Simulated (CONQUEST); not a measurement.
# A series of single points on Ag

System: Ag (Fm-3m, 2 atoms in the cell).
Method: Kohn-Sham DFT of a periodic cell, PBEsol, PseudoDojo NC PBEsol, no spin polarisation (CONQUEST 1.3).

The 7 runs differ only in the geometry, by an even scaling of the cell at fixed fractional positions. The structure derives from an entry of the Crystallography Open Database.

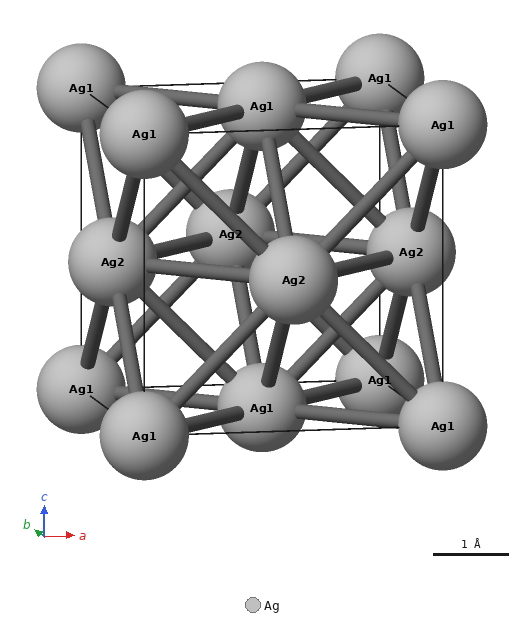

Figure 1. The structure of run 4 (ball-and-stick view of the cell 2 times as large as that of the calculation, set on its symmetry axes, seen slightly off an axis; atoms are numbered from 1 in the order of the input).

### Input of run 4
```
IO.Title Ag
IO.Coordinates coords.dat
IO.FractionalAtomicCoords T
IO.Iprint 2
IO.Iprint_init 1
General.NumberOfSpecies 1
General.PseudopotentialType hamann
AtomMove.TypeOfRun static
AtomMove.FullStress T
Grid.PointsAlongX 32
Grid.PointsAlongY 32
Grid.PointsAlongZ 40
DM.SolutionMethod diagon
Diag.MPMesh T
Diag.GammaCentred T
Diag.MPMeshX 9
Diag.MPMeshY 9
Diag.MPMeshZ 7
Diag.kT 0.00183747
minE.SCTolerance 1e-6
SC.MaxIters 100
IO.AtomChargeOutput T
%block ChemicalSpeciesLabel
1 107.870 Ag
%endblock
```

Command:
```bash
Conquest
```

Lattice vectors (Å) and fractional positions of run 4:
```
   2.888885    0.000000    0.000000
   0.000000    2.888885    0.000000
   0.000000    0.000000    4.085500
Ag  0.000000  0.000000  0.000000
Ag  0.500000  0.500000  0.500000
```

Run 3 has the same physical settings and fractional positions; its lattice vectors (Å) are:
```
   2.869496    0.000000    0.000000
   0.000000    2.869496    0.000000
   0.000000    0.000000    4.058080
```

### Results, with one run withheld

```csv
run,volume per atom (Å³),"free energy per atom, from the lowest run given (meV)",pressure (GPa)
1,16.025,11.38,6.33
2,16.366,1.54,2.74
3,16.707,?,?
4,17.048,0.00,−1.85
5,17.389,6.24,−3.52
6,17.730,15.00,−4.98
7,18.071,28.86,−7.50
```

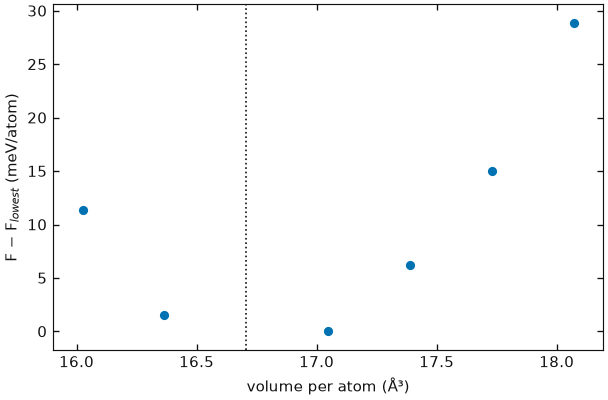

Figure 2. Free energy per atom of the runs given; the dotted line marks run 3.

What should run 3 give?

A cubic polynomial in V^(−2/3) (the Birch–Murnaghan form), fitted to the 6 runs given, misses them by at most 0.63 meV per atom. With x = V^(−2/3) − 0.15078 Å⁻², it reads F = 0.24113 − 2151 x + 5.5569e+05 x² + 4.6156e+06 x³ (meV per atom). At run 3 it gives −1.74 meV per atom, and the run itself gives −1.27. The slope of the fit gives a pressure −dF/dV of 0.39 GPa there, and the run prints 0.39 GPa. The fit has its minimum at 16.764 Å³ per atom, where V d²F/dV² gives 115 GPa: the bulk modulus at this level, since symmetry fixes the shape and the positions.

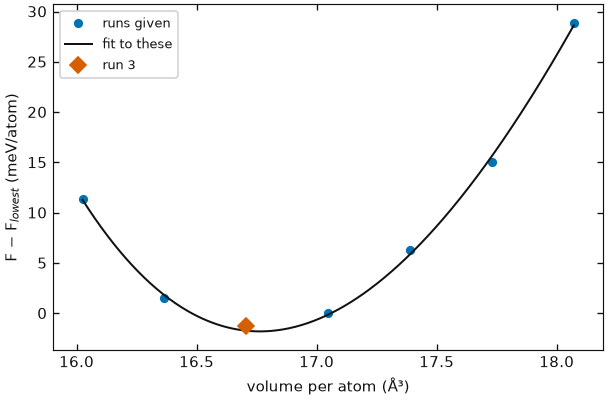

Figure 3. The fit and the withheld run.

### Some lines of the output (run 3)
```
[...]
          DFT Total Energy                 :      -309.745714518625903 Ha
          Free Energy (E-TS)               :      -309.781174220684818 Ha
          DFT Total Energy                 :      -309.779788148142927 Ha
          Free Energy (E-TS)               :      -309.780546440344381 Ha
          DFT Total Energy                 :      -309.780389885038232 Ha
          Free Energy (E-TS)               :      -309.780494538666971 Ha
          DFT Total Energy                 :      -309.780393526874605 Ha
          Free Energy (E-TS)               :      -309.780494517743136 Ha
          DFT Total Energy                 :      -309.780393593907775 Ha
          Free Energy (E-TS)               :      -309.780494184503880 Ha
          DFT Total Energy                 :      -309.780393730102389 Ha
      | Free Energy as E-TS      =      -309.780494184503880 Ha
      |* DFT total energy        =      -309.780393730102389 Ha
    force: Average pressure:      0.38688370 GPa
```

Notes: With a small basis of atomic orbitals these values can differ much from converged plane-wave results.

Cost: 7 timed runs behind this (PBEsol equation of state) took 55 to 74 s of wall time each (median 57 s), on one thread of Intel Xeon Platinum 8488C (Sapphire Rapids). The hosts were shared, so the times are rough.
